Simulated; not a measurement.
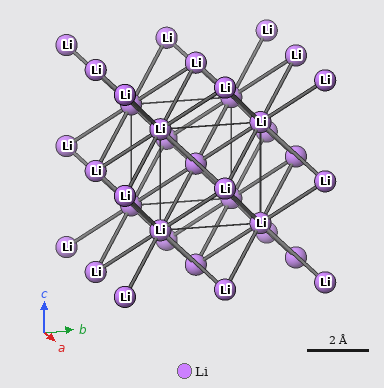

A ball-and-stick rendering, viewed slightly off an axis. Atoms at the boundary of the conventional unit cell (the box) are drawn once for each face, edge or corner they touch. Bonds that leave the box are completed with the atoms at their other ends.

Li, body-centred cubic (W type), space group Im-3m (No. 229), a = 3.432 Å, b = 3.432 Å, c = 3.432 Å, α = 90.00°, β = 90.00°, γ = 90.00°. The starting point was a measured structure from the Crystallography Open Database. Earlier steps of the study may have refined or changed the cell and positions. It was run through an electronic-structure code as a DFT input.

This one geometry was computed with an electronic-structure code (DFT, plane waves, PAW) at three levels of theory: PBEsol, PBE and r2SCAN.

Question: How does the band gap change with the level of theory?

Answer: All levels give a metal.

Question: Collect the results in a table.

Answer:
| level | cutoff (eV) | k-mesh of the run's cell | gap (eV) | pressure (GPa) |
| --- | --- | --- | --- | --- |
| PBEsol | 420 | 16×16×16 | metal | 0.0 |
| PBE | 420 | 16×16×16 | metal | 0.0 |
| r2SCAN | 500 | 16×16×16 | metal | 0.6 |

Gaps are taken on the k-mesh or band path of each run.

Wall time of the runs, where recorded: r2SCAN single point, 74 s; PBEsol single point, 98 s. They ran on one thread of Arm Neoverse V2. Launch command: `dft run input.yaml --threads 1 --pin off --max-ram 2560MiB --backend cpu --events-out ev --progress --plain --runs-dir out`. Each time covers all that its run computed. The hosts were shared, and the program was a development build.
